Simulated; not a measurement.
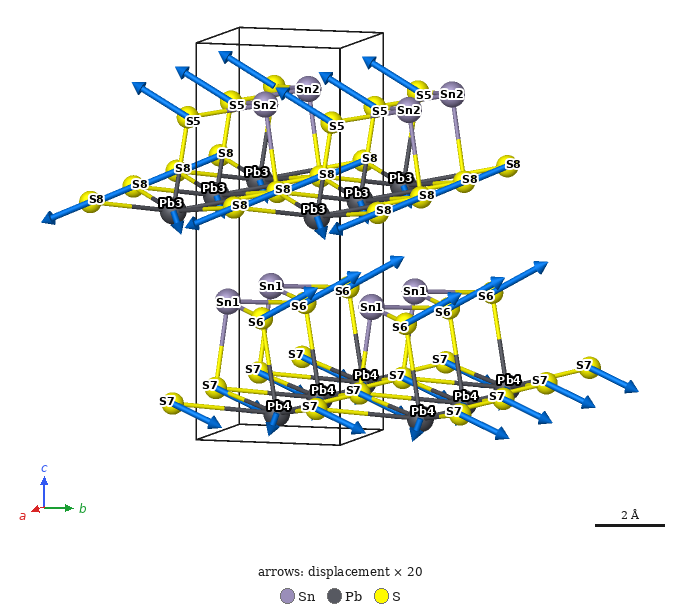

A relaxation of solid SnPbS₂ (set up in Pmc2_1). The starting structure is drawn; blue arrows show the displacements (the part carried along by the change of the cell is left out), magnified 20 times.

Style: ball-and-stick. Shown: the cell of the calculation, repeated 2 × 2 × 1 with one cell outlined, slightly off an axis.

Level of theory: DFT PBE+D3(BJ), scalar-relativistic, plane waves, PAW. Set-up: plane-wave cutoff 420 eV; k-point mesh 6 × 6 × 2; occupations gaussian; smearing width 0.02 eV; no spin polarisation; cell and atoms relaxed; force threshold 0.02 eV/Å; at most 70 steps.

Q: Which element moves most?

A: Sulfur: up to 0.100 Å, against 0.037 Å for lead.

Q: What happened in the run?

A: The largest moves relative to the cell, 0.100 Å, are those of S5 and S6. S6 goes roughly along [0 3 1]. By element the largest moves are S 0.100 Å, Pb 0.037 Å, Sn 0.019 Å. Cell: a 4.100 → 4.082 Å (−0.4 %), b 4.425 → 4.245 Å (−4.1 %), c 11.702 → 11.449 Å (−2.2 %). Volume −6.6 %. Near-neighbour distances that change, for instance: Pb3–S6 3.502 → 3.302 Å, Pb3–S8 3.291 → 3.138 Å, Sn1–S7 2.588 → 2.574 Å, Pb3–S5 2.820 → 2.827 Å. Among the angles between lasting bonds that change: Sn1–S6–Pb4 100.3° → 98.0°. The space group stays Pmc2_1 (No. 26). After 5 accepted moves (7 points after the start) the energy has fallen by 13.1 meV per atom. Largest force component: 0.068 eV/Å at the start, 0.0041 eV/Å at the end. Pressure: −1.97 GPa at the start and 0.00 GPa at the end. The line search rejected the trial step at point 3 of the run. The SCF was repeated once at an unchanged geometry on a basis and grid sized afresh for the cell, which shifted the energy by 0.2 meV per atom at most. Cost: 2 min on 2 threads of Intel(R) Xeon(R) Platinum 8488C (Sapphire Rapids) (shared host), peak memory 0.69 GiB.
